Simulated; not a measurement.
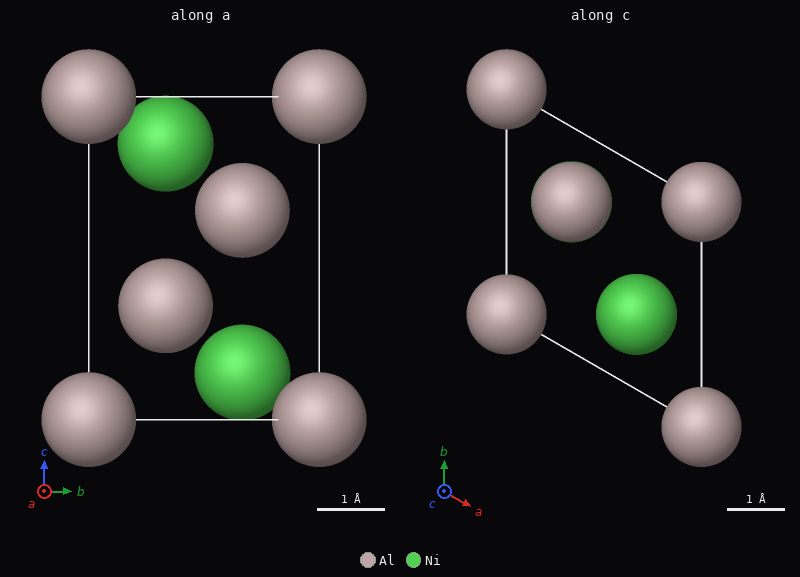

This spheres-only model is shown along the a axis and along the c axis. The box is the conventional unit cell; atoms on or close to its faces, edges and corners are drawn wherever they repeat.

Al3Ni2, space group P-3m1 (No. 164), a = 4.00 Å, b = 4.00 Å, c = 4.86 Å, α = 90.00°, β = 90.00°, γ = 120.00°.

Electronic-structure method: DFT PBEsol, scalar-relativistic, plane waves, PAW. Parameters: plane waves to 420 eV, k-mesh 9×9×7, Gaussian smearing of 0.1 eV, no spin polarisation (a spin-restricted run, not always the ground state).

Is it conducting or gapped at this level?

Answer. No gap: in this calculation bands cross the Fermi level.

Under what pressure is the structure?

Answer. The computed pressure is 0.0 GPa, close to zero.

The initial geometry was a structure based on an entry of the Materials Project. Earlier steps of the study, as a rule a relaxation of our own, may have changed the cell and positions, so they can lie some per cent off the listed ones. It was run through an electronic-structure code as a DFT input.

Time and hardware: a run of the PBEsol single point behind this (5 atoms in its input) took 6.6 s of wall time on 2 threads of AMD EPYC (Zen 3), with a peak memory of 0.43 GiB. The host was shared, so the time is rough. The program was a development build.
